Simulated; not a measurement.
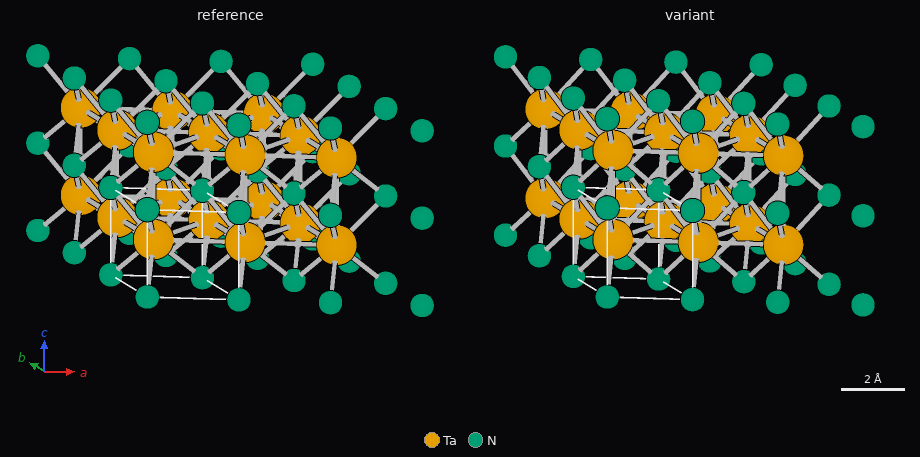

Left: a symmetric starting cell of TaN. Right: the same structure after one change, at the same scale. The picture is a ball-and-stick view of the cell of the calculation, repeated 3 × 3 × 2 with one cell outlined, seen slightly off an axis.

All numbers below come from an electronic-structure code, DFT PBEsol, scalar-relativistic, plane waves, PAW. Settings: plane-wave cutoff 420 eV; k-point mesh 18 × 18 × 14; occupations gaussian; smearing width 0.1 eV; no spin polarisation.

> What was changed?

The cell is strained by +2.0 % along c and −7.0 % across it (volume −11.7 %), the atoms keeping their fractional coordinates. No relaxation follows. The starting cell wasn't computed here and needn't be at equilibrium, so the pressure needn't be due to the change alone.

> What does the change do?

Near-neighbour distances before and after: Ta–Ta 2.938 → 2.733 Å, N–Ta 2.226 → 2.157 Å, Ta–Ta 2.883 → 2.942 Å. The space group stays P-6m2 (No. 187). The pressure is 49.0 GPa (not all of it need come from the change, since the unchanged cell can be under pressure at this level too). The principal stresses (compression positive) are 4.7 GPa along c and 71.1 GPa across it. All forces vanish by symmetry.

The PBEsol single point behind this (2 atoms in its input) took 5.5 s of wall time on one thread (processor not recorded). Command: `dft run input.yaml --threads 1 --pin off --max-ram 1331MiB --backend cpu --events-out ev --progress --plain --runs-dir out`. The program was a development build.
